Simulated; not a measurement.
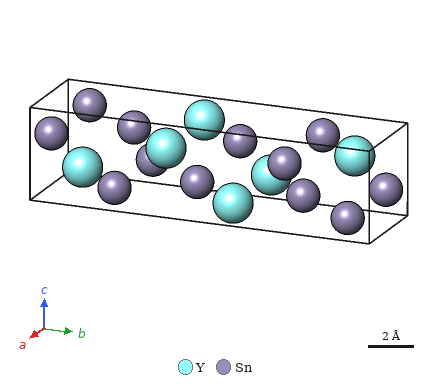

Shown here is a spheres-only view of the crystal, taken from a general direction. The edges of the drawn cell (a repeat of the simulation cell) are marked. Cell: a = 4.439 Å, b = 16.457 Å, c = 4.360 Å, α = 90.00°, β = 90.00°, γ = 90.01°.

Its composition is YSn$_{2}$. Within 0.01 Å the space group is Cmcm (No. 63), base-centred orthorhombic. Cell content 4 Y, 8 Sn; Z = 4.

The model was built from a structure listed in the Materials Project. The picture shows the end point of a geometry optimisation with DFT PBE, scalar-relativistic, plane waves, PAW.

The PBE cell relaxation behind this (6 atoms in its input) took 14 min of wall time on one thread of Arm Neoverse N1, with a peak memory of 1.1 GiB. The host was shared, so the time is rough. The program was a development build.
